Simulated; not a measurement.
Rh: geometry relaxation

Rh (P6₃/mmc, 4 atoms in the cell), computed with DFT r2SCAN, scalar-relativistic, plane waves, PAW, no spin polarisation.

The structure derives from a Materials Project entry. It belongs to a series of runs on one base structure; here: volume × 0.97, shape and atoms relaxed. Figures and captions count atoms from 1; the log counts them from 0 in places.

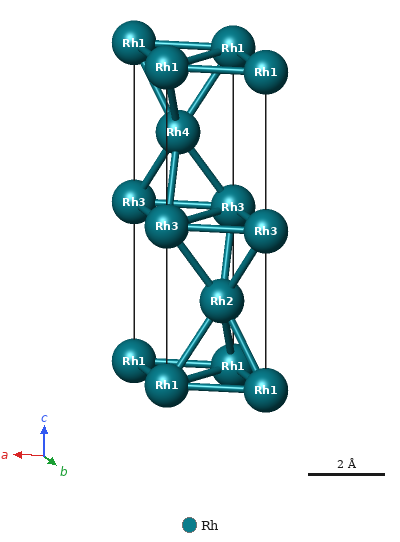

Fig. 1: The structure as given in the input (ball-and-stick view of the cell of the calculation, seen at an oblique angle; atoms are numbered from 1 in the order of the input). Near neighbours in the crystal (not all of them lie inside the picture): Rh has 12 Rh at 2.66 Å.

**Results in brief**

| quantity | value |
| --- | --- |
| outcome | converged |
| space group (tolerance 0.01 Å) | P6₃/mmc (194) |
| electrons treated | 68 |
| free energy | −25660.9702 eV |
| Fermi energy | 23.148 eV |
| gap on the k-point mesh | none (metallic) |
| pressure | 9.25 GPa |
| final volume | 53.31 Å³ |
| largest force (length of the vector) at the end | under 0.001 eV/Å |
| final cell | a = 2.662 Å, b = 2.662 Å, c = 8.689 Å, α = 90.00°, β = 90.00°, γ = 120.00° |
| hardware | 1 thread of Intel Xeon (Granite Rapids), 192 GiB of memory available, shared host |
| wall time | 35 s |
| peak memory | 0.71 GiB |

**Remarks**

The cell is under a pressure of 9.2 GPa at this level, so it is not at its equilibrium volume.

**Input file**
```yaml
crystal:
  lattice:
    - [2.6616861244, 0.0, 0.0]
    - [-1.3308430622, 2.3050878006, 0.0]
    - [0.0, 0.0, 8.6887334982]
  atoms:
    - { symbol: Rh, position: [0.0, 0.0, 0.0] }
    - { symbol: Rh, position: [0.3333333333, 0.6666666667, 0.25] }
    - { symbol: Rh, position: [0.0, 0.0, 0.5] }
    - { symbol: Rh, position: [0.6666666667, 0.3333333333, 0.75] }
basis:
  ecutwfc: 500
kpoints:
  mp_grid: { grid: [18, 18, 6] }
hamiltonian:
  xc: r2scan
scf:
  occupations: { method: gaussian, width: 0.1 }
output:
  forces: true
  stress: true
  eigenvalues: true
  write_density: true
  write_potential: true
  elf: true
  volumetric_format: npy
relax:
  adjacent_minimum: "off"
  f_tol: 0.01
  max_steps: 30
  cell: { stress_tol: 0.1, fix: [volume] }
```

Run as:
```bash
dft run input.yaml --threads 1 --pin off --max-ram 2560MiB --backend cpu --events-out ev --progress --plain --runs-dir out
```

**The program's output**
```
Engine: dft, x86_64-unknown-linux-gnu
Pseudopotentials: kind: paw
Pseudopotential: Rh, paw, valence charge 17, recommended cutoff 500 eV (meta_gga), Rh.paw
Functional definition: r2SCAN
  parameter k0 = 0.174
  parameter k1 = 0.065
  parameter a1 = 4.9479
  exchange = r2scan_x(k0 = k0, k1 = k1, a1 = a1)
  correlation = r2scan_c
Crystal: 4 atoms, lattice volume = 53.309 Å³
Basis set: ecut = 500 eV, 1351 PW (Γ), exchange–correlation on 80×80×256 points (64 copies of the dense FFT grid, shifted against one another)
Bands: 41, of which v1, the nominal top of the filled ones, is band 34 counted from 1 (33 counted from 0)
Symmetry: 24 space group operations
Space group: P63/mmc (ITA 194), of the structure as read, at distance tolerance 3.8e-5 Å
k-points: 148 of 1944
Non-local potential: Rh, projectors of the file, l = 0: 3, l = 1: 2, l = 2: 2, l = 3: 1
PAW form: soft (Blöchl's): semilocal exchange-correlation on the pseudo side does not see the compensation charge
PAW frozen core: Rh, regenerated for the run's functional (the file was generated under x = pbe(κ = 0.804, μ = 0.2195149727645171), c = pbe(β = 0.06672455060314922))
PAW one-centre angular grid: Rh, 590 points (default); XC on 160 Gauss nodes
Initial density: superposition of atomic densities (neutral atoms: chi_scale 0, normalization atom), corrected by the library's trained network
Initial wavefunctions: pseudopotential atomic-orbital guess
Functional: x = r2scan, c = r2scan; τ floored in thin density (d = 2e-4 eV/Å³)
SCF iter   1: F=—  HF=-25660.919769 eV  |F-HF|=—  |Δ(HF+E_count)|=         —  Δρ=1.17e-2  dr2=1.71e-2  dr2_τ=3.88e-2  ethr=1.77e-3  ⟨swp⟩=5.9  Hψ=21613  notcnv=0  defer=10
preconditioner: auto → Kerker (q_TF=auto, 2.841 Å⁻¹)  [metal: Δε(μ)=0.004 eV  Ē_g=7.099 eV  σ=0.100 eV  W_gap=0.02  n_scr=24 (ndim 8)  ℏωp=30.5 eV  f_vac=0.000  D(μ)=5.29/eV (n_scr^D=64)]
SCF iter   2: F=—  HF=-25660.968010 eV  |F-HF|=—  |Δ(HF+E_count)|=   4.82e-2  Δρ=7.23e-3  dr2=8.69e-3  dr2_τ=9.97e-4  ethr=2.51e-5  ⟨swp⟩=2.0  Hψ=10071  notcnv=0  defer=56
SCF iter   3: F=—  HF=-25660.970332 eV  |F-HF|=—  |Δ(HF+E_count)|=   2.32e-3  Δρ=2.49e-3  dr2=5.26e-3  dr2_τ=5.82e-4  ethr=1.28e-5  ⟨swp⟩=2.2  Hψ=9122  notcnv=0  defer=56
SCF iter   4: F=—  HF=-25660.970212 eV  |F-HF|=—  |Δ(HF+E_count)|=   1.20e-4  Δρ=9.60e-4  dr2=7.15e-4  dr2_τ=1.01e-4  ethr=7.74e-6  ⟨swp⟩=1.0  Hψ=5959  notcnv=0  defer=56
SCF iter   5: F=—  HF=-25660.970192 eV  |F-HF|=—  |Δ(HF+E_count)|=   2.02e-5  Δρ=3.11e-4  dr2=3.10e-5  dr2_τ=4.71e-6  ethr=1.05e-6  ⟨swp⟩=1.0  Hψ=5955  notcnv=0  defer=56
SCF iter   6: F=—  HF=-25660.970206 eV  |F-HF|=—  |Δ(HF+E_count)|=   1.41e-5  Δρ=8.34e-5  dr2=4.64e-6  dr2_τ=2.48e-7  ethr=4.56e-8  ⟨swp⟩=2.4  Hψ=8350  notcnv=0  defer=56
SCF iter   7: F=—  HF=-25660.970209 eV  |F-HF|=—  |Δ(HF+E_count)|=   2.85e-6  Δρ=3.06e-5  dr2=3.64e-7  dr2_τ=2.24e-8  ethr=6.83e-9  ⟨swp⟩=2.0  Hψ=8474  notcnv=0  defer=56
SCF iter   8: F=-25660.970209 eV  HF=-25660.970209 eV  |F-HF|=1.73e-8  |Δ(HF+E_count)|=   4.52e-7  Δρ=1.09e-5  dr2=7.63e-8  dr2_τ=3.85e-9  ethr=1.47e-10  ⟨swp⟩=11.4  Hψ=41150  notcnv=0
SCF 1 converged in 8 iterations: F = -25660.970209 eV  dr2 = 7.63e-8
  greatest PAW one-centre occupation: 1.000 electrons in one spin orbital (limit 2), on the Rh atom at site 2 (counted from 0), in its partial waves of l = 1
relax step   1: F+E_penalty+E_count = -25660.97020921 eV  Δ(F+E_penalty+E_count) = +0.000e0 eV  max|allowed force component| = 6.476e-17 eV/Å  Δτ_max = 0.0000 Å  P = +9.249 GPa  Ω = 53.309 Å³  fix = [volume]  reactions: volume +9.249 GPa  (8 SCF iters, dr2 threshold 1.00e-7 eV, accepted)
Initial density: handed on by an earlier stage of this run
Initial wavefunctions: pseudopotential atomic-orbital guess (no wavefunctions were taken with the density)
iter 1 solved again at ethr=8.37e-8 eV; its pass at ethr=3.10e-3 eV (dr2=5.69e-5 eV) is discarded
SCF iter   1: F=—  HF=-25660.970210 eV  |F-HF|=—  |Δ(HF+E_count)|=         —  Δρ=1.11e-5  dr2=7.72e-8  dr2_τ=3.56e-9  ethr=8.37e-8  ⟨swp⟩=3.5  Hψ=35569  notcnv=0
preconditioner: auto → Kerker (q_TF=auto, 2.841 Å⁻¹)  [metal: Δε(μ)=0.008 eV  Ē_g=7.102 eV  σ=0.100 eV  W_gap=0.05  n_scr=24 (ndim 8)  ℏωp=30.5 eV  f_vac=0.000  D(μ)=5.24/eV (n_scr^D=64)]
SCF iter   2: F=—  HF=-25660.970209 eV  |F-HF|=—  |Δ(HF+E_count)|=   1.08e-6  Δρ=7.41e-6  dr2=3.46e-8  dr2_τ=4.65e-9  ethr=1.14e-10  ⟨swp⟩=2.7  Hψ=11670  notcnv=0
SCF iter   3: F=—  HF=-25660.970209 eV  |F-HF|=—  |Δ(HF+E_count)|=   5.42e-9  Δρ=4.69e-6  dr2=8.10e-9  dr2_τ=3.03e-10  ethr=5.09e-11  ⟨swp⟩=1.0  Hψ=6068  notcnv=0
SCF iter   4: F=—  HF=-25660.970209 eV  |F-HF|=—  |Δ(HF+E_count)|=   1.67e-8  Δρ=9.57e-7  dr2=3.63e-10  dr2_τ=2.50e-10  ethr=1.19e-11  ⟨swp⟩=2.0  Hψ=8766  notcnv=0
SCF iter   5: F=-25660.970209 eV  HF=-25660.970209 eV  |F-HF|=2.55e-11  |Δ(HF+E_count)|=  6.77e-10  Δρ=3.92e-7  dr2=4.51e-11  dr2_τ=1.68e-11  ethr=1.00e-12  ⟨swp⟩=6.4  Hψ=30224  notcnv=0
SCF 2 converged in 5 iterations: F = -25660.970209 eV  dr2 = 4.51e-11
relax step   2: F+E_penalty+E_count = -25660.97020927 eV  Δ(F+E_penalty+E_count) = -6.032e-8 eV  max|allowed force component| = 6.476e-17 eV/Å  Δτ_max = 0.0000 Å  P = +9.249 GPa  Ω = 53.309 Å³  fix = [volume]  reactions: volume +9.249 GPa  stress off target by 7.09e-4 GPa on what of the cell is left free  SCF on the basis re-selected at this cell (its energy is not comparable with the rows above)  (5 SCF iters)
```

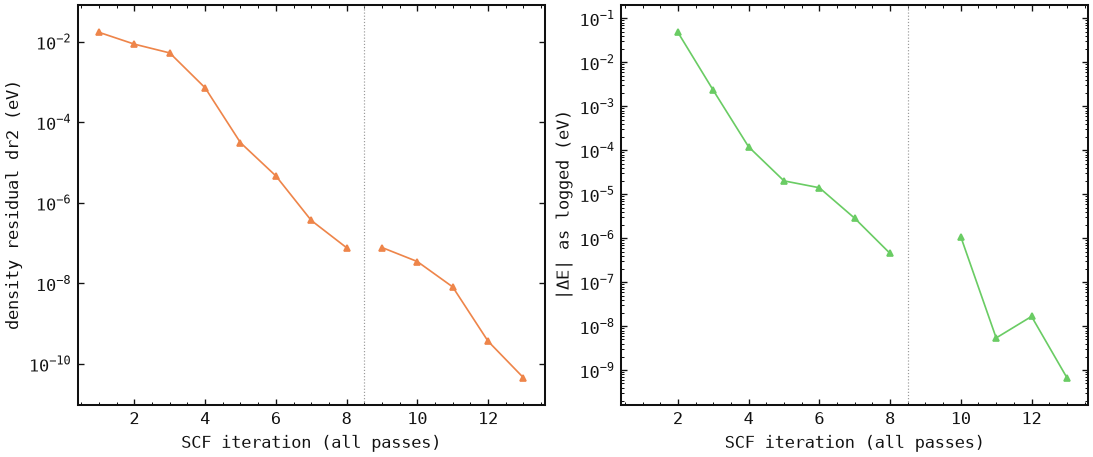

Fig. 2: Convergence of the self-consistent field: density residual dr2 and size of the energy change against the SCF iteration. The dotted lines part the SCF passes of the relaxation: geometry steps, rejected trials and re-solves on a re-selected basis. The passes take 8 and 5 iterations.

```
basis re-selected at this cell: Δ(F+E_penalty+E_count) = -6.032e-8 eV, ΔP = -0.000 GPa vs the last step (what re-selecting the basis moved, of the pressure what is left beyond the Pulay correction that the steps carried, after the strain that the cell walked since its last selection, with what the two solves' SCF thresholds leave and, on support functions, any second-order correction that the steps lacked; it is no measure of the basis error at this ecutwfc). This SCF's stress stands 7.09e-4 GPa from its target on what of the cell is left free (relax.cell.stress_tol is 1.00e-1 GPa) and its largest allowed force component is 6.48e-17 eV/Å (relax.f_tol is 1.00e-2 eV/Å): within both
SCF converged after 5 iterations
Free energy (F): -25660.970209 eV
Harris-Foulkes:  -25660.970209 eV  (|F-HF|=2.55e-11)
Internal energy: -25660.944025 eV  (E = F + TS)
E sigma→0 (E₀):  -25660.957117 eV
Entropy (-TS):   -0.026184 eV (-6.546 meV/atom)
Fermi energy:    23.148052 eV
--- Per-component energies (eV) ---
  E_band       = -355.856349
  E_kinetic    = 2297.468584
  E_local      = -6105.040179  (includes V_loc(G=0)·N_el)
  E_nonlocal   = 1421.590885
  E_hartree    = 2151.707222
  E_xc         = -869.044605
  E_vxc        = -1259.222585  (∫ρ·V_xc dr)
  E_paw        = -14417.104595  (= ΣΔE_a)
  E_vpaw       = -1099.219540  (= ΣTr[D̂ρ^β])
  E_aug_tail   = 0.002470  (compensation charges beyond the density's cutoff)
  E_vtau       = 85.149356  (kinetic-family band-sum trace: ∫τ·v_τ [+ j·A + Jᵃ·Aᵃ] dr)
  E_ewald      = -10139.043970
  E_core_change = -1.479838  (= ΣΔE_core)
  E_smearing   = -0.026184  (= −TS)
  E_closure    = -0.000000  (closes the sum)
  Σ components = -25660.970209   (vs F -25660.970209, Δ=0.00e0)
--- Forces (eV/Å), atoms counted from 1 ---
  atom   1  Rh    -0.00000000     0.00000000     0.00000000
  atom   2  Rh     0.00000000    -0.00000000    -0.00000000
  atom   3  Rh    -0.00000000    -0.00000000    -0.00000000
  atom   4  Rh     0.00000000     0.00000000     0.00000000
  max |Σ_I F_I| component: 4.64e-29 eV/Å
--- Stress (GPa, compression-positive) ---
        9.249308      -0.000000      -0.000000
       -0.000000       9.249308       0.000000
       -0.000000      -0.000000       9.248245
  P = ⅓ Tr σ = 9.2490 GPa (92.490 kbar)
--- Band table (eV; the first three rows and the last of 148) ---
  k-point 0: bands = ["-58.1212", "-58.0623", "-58.0374", "-57.9778", "-25.5770", "-25.1604", "-25.1445", "-24.8338", "-24.8338", "-24.7875", "-24.7875", "-24.7585", "-24.7585", "-24.7119", "-24.7117", "-24.7117", "14.7288", "16.5215", "16.5799", "16.6009", "19.6829", "19.6829", "19.7032", "19.7452", "19.7500", "19.7500", "19.7822", "20.1541", "20.1541", "20.2885", "20.2885", "21.5308", "21.5308", "22.1838", "22.1838", "22.7461", "22.7461", "23.5968", "23.5968", "23.9954", "32.5332"]
  k-point 1: bands = ["-58.1189", "-58.0719", "-58.0277", "-57.9802", "-25.5628", "-25.2641", "-25.0398", "-24.8319", "-24.8319", "-24.7941", "-24.7941", "-24.7519", "-24.7519", "-24.7272", "-24.7136", "-24.7136", "14.8046", "16.2514", "16.5425", "16.7456", "19.4748", "19.7044", "19.7044", "19.7499", "19.7745", "19.7745", "20.1173", "20.1173", "20.2473", "20.2473", "20.2793", "21.5822", "21.5822", "22.1378", "22.1378", "22.8198", "22.8198", "23.5481", "23.5481", "23.7060", "32.8989"]
  k-point 2: bands = ["-58.1120", "-58.0872", "-58.0123", "-57.9872", "-25.5210", "-25.3667", "-24.9342", "-24.8262", "-24.8262", "-24.8060", "-24.8060", "-24.7719", "-24.7399", "-24.7399", "-24.7194", "-24.7194", "15.0262", "15.8082", "16.6008", "16.7486", "19.4556", "19.6622", "19.7643", "19.7643", "19.8340", "19.8340", "20.0394", "20.0394", "20.1452", "20.1452", "21.0901", "21.7118", "21.7118", "22.0235", "22.0235", "22.9718", "22.9985", "22.9985", "23.4115", "23.4115", "33.8591"]
  k-point 147: bands = ["-57.9569", "-57.9569", "-57.9321", "-57.9321", "-25.3749", "-25.3749", "-25.3473", "-25.3473", "-25.2195", "-25.2195", "-25.2073", "-25.2073", "-24.9381", "-24.9381", "-24.9334", "-24.9334", "17.4968", "17.4968", "18.1508", "18.1508", "18.5441", "18.5441", "18.7378", "18.7378", "19.7041", "19.7041", "19.7186", "19.7186", "21.1885", "21.1885", "21.9386", "21.9386", "23.2856", "23.2856", "23.5665", "23.5665", "30.5774", "30.5774", "30.8258", "30.8258", "31.5998"]
--- Relaxed structure (1 steps of the walk, 1 accepted, 1 SCFs on fresh bases) ---
  F+E_penalty+E_count = -25660.97020927 eV   max|allowed force component| = 6.476e-17 eV/Å   (the final SCF, on the basis selected at the relaxed cell)
  cell:  # Å, volume = 53.3090 Å³
    - [2.6616861243821326, 0.0, 0.0]
    - [-1.3308430621910663, 2.305087800615474, 0.0]
    - [0.0, 0.0, 8.6887334982]
  atoms:
    - { symbol: Rh, position: [0.0, 0.0, 0.0] }
    - { symbol: Rh, position: [0.3333333333333333, 0.6666666666666667, 0.25] }
    - { symbol: Rh, position: [0.0, 0.0, 0.5] }
    - { symbol: Rh, position: [0.6666666666666666, 0.3333333333333333, 0.7499999999999999] }
```

**Trajectory as extended XYZ (Å, eV, eV/Å), 2 frames, from step=1 to step=2**
```
4
Lattice="2.6617 0.0000 0.0000 -1.3308 2.3051 0.0000 0.0000 0.0000 8.6887" Properties=species:S:1:pos:R:3:forces:R:3 step=1 energy=-25660.97021 pressure_GPa=9.25
Rh    0.0000    0.0000    0.0000    0.0000   0.0000   0.0000
Rh    0.0000    1.5367    2.1722    0.0000   0.0000   0.0000
Rh    0.0000    0.0000    4.3444    0.0000   0.0000   0.0000
Rh    1.3308    0.7684    6.5165    0.0000   0.0000   0.0000
4
Lattice="2.6617 0.0000 0.0000 -1.3308 2.3051 0.0000 0.0000 0.0000 8.6887" Properties=species:S:1:pos:R:3:forces:R:3 step=2 energy=-25660.97021 pressure_GPa=9.25
Rh    0.0000    0.0000    0.0000    0.0000   0.0000   0.0000
Rh    0.0000    1.5367    2.1722    0.0000   0.0000   0.0000
Rh    0.0000    0.0000    4.3444    0.0000   0.0000   0.0000
Rh    1.3308    0.7684    6.5165    0.0000   0.0000   0.0000
```

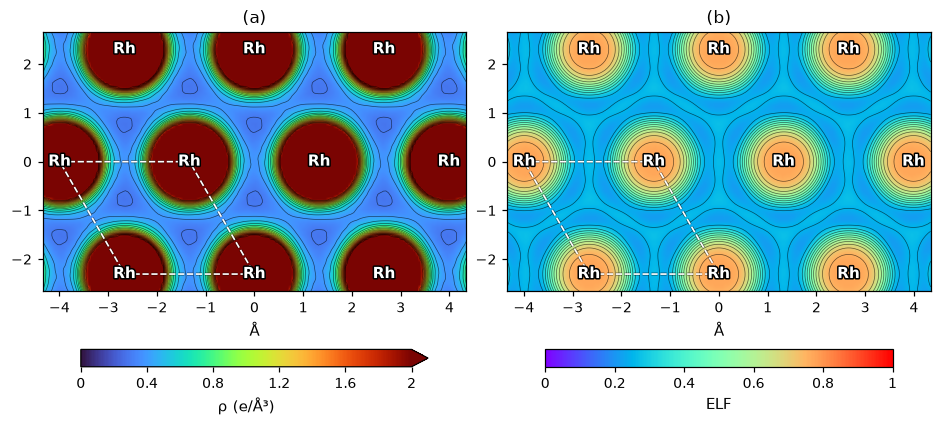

Fig. 3: (a) valence electron density; (b) ELF on the (001) plane of the conventional cell. Atoms in the plane: Rh. Rh–Rh (2.66 Å): ρ is about 0.38 e/Å³ halfway; the ELF is about 0.25 at the midpoint (no localised pair between them). Away from the nuclei the density in this plane falls to 0.29 e/Å³ at its lowest. The strong features right at Rh lie inside the PAW spheres (semicore, d or f shells) and say nothing about bonding. Core electrons are frozen (PAW), so the fields are smoothed inside the atomic spheres.

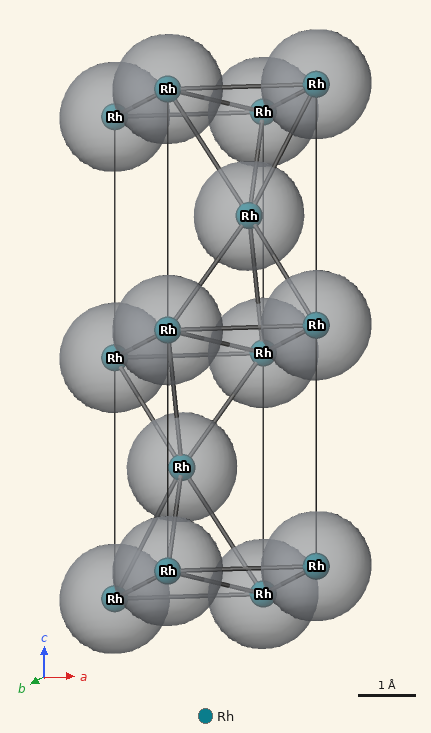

Fig. 4: Isosurface of the valence pseudo-density at 0.8 e/Å³ (grey), seen at an oblique angle. Sticks mark near contacts. The outline is the cell set on symmetry axes. At this value the density breaks into separate islands; it holds about 80 % of the electrons treated as valence (semicore included). It is pinched off along the Rh–Rh (2.66 Å) contacts. On the grid the lowest density along these lines, outside the cores, is 0.39 e/Å³ (Rh–Rh, 2.66 Å).
